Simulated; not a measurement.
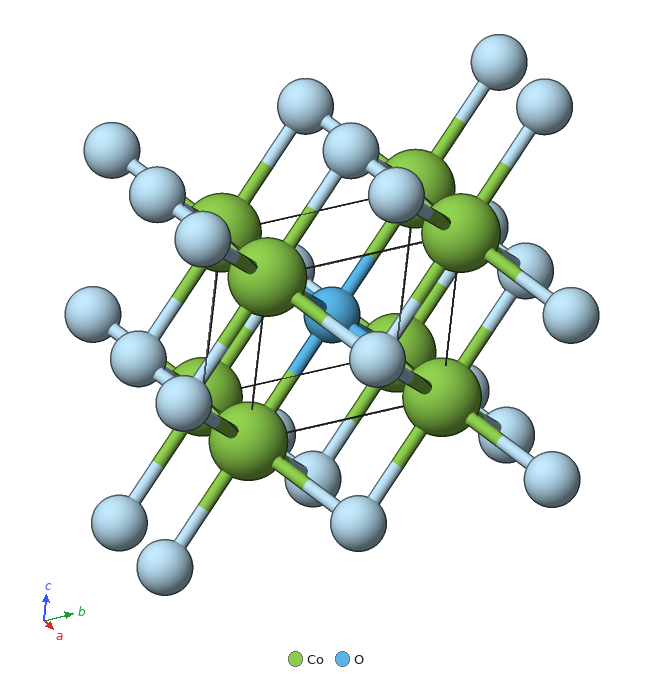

Drawn in the ball-and-stick manner and seen slightly off an axis. Lines trace the edges of the simulation cell. Outside the box, the atoms bonded to those within are drawn, in fainter colours.

```yaml
crystal:
  lattice:
    - [1.52806, 0.88222, 2.21474]
    - [-1.52806, 0.88222, 2.21474]
    - [0.00000, -1.76445, 2.21474]
  atoms:
    - { symbol: Co, position: [0.00000, 0.00000, 0.00000] }
    - { symbol: O, position: [0.50000, 0.50000, 0.50000] }
```

Method used: DFT PBEsol, scalar-relativistic, plane waves, PAW. It ran with E_cut = 420 eV, k-point mesh 18×18×18, Gaussian smearing of 0.1 eV, collinear spins. The state is ferromagnetic.

How charged are the atoms, by the Bader scheme?

Co +1.19 e; O -1.19 e.

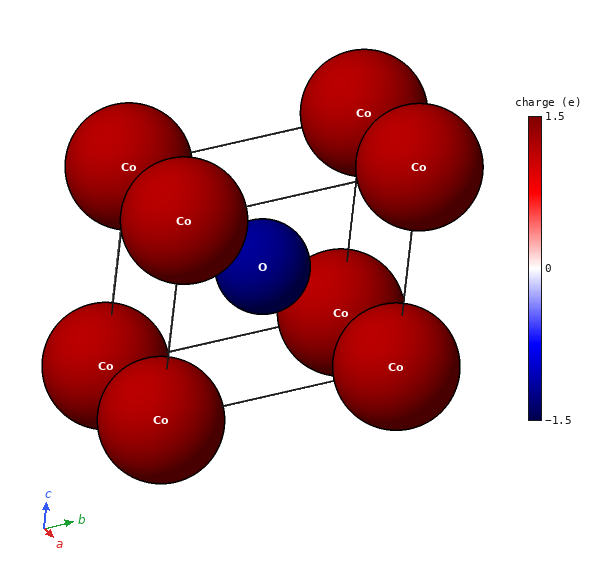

The atoms coloured by those charges.

Starting structure: a structure listed in the Materials Project. Earlier steps of the study may have refined or changed the cell and positions. A calculation with the program used it as input.

Time and hardware: a run of the calculation behind this (2 atoms in its input, 2 SCF iterations) took 79 s (wall time) on one thread of Arm Neoverse V1, with a peak memory of 0.7 GiB. The host was shared with other jobs. The program was a development build.
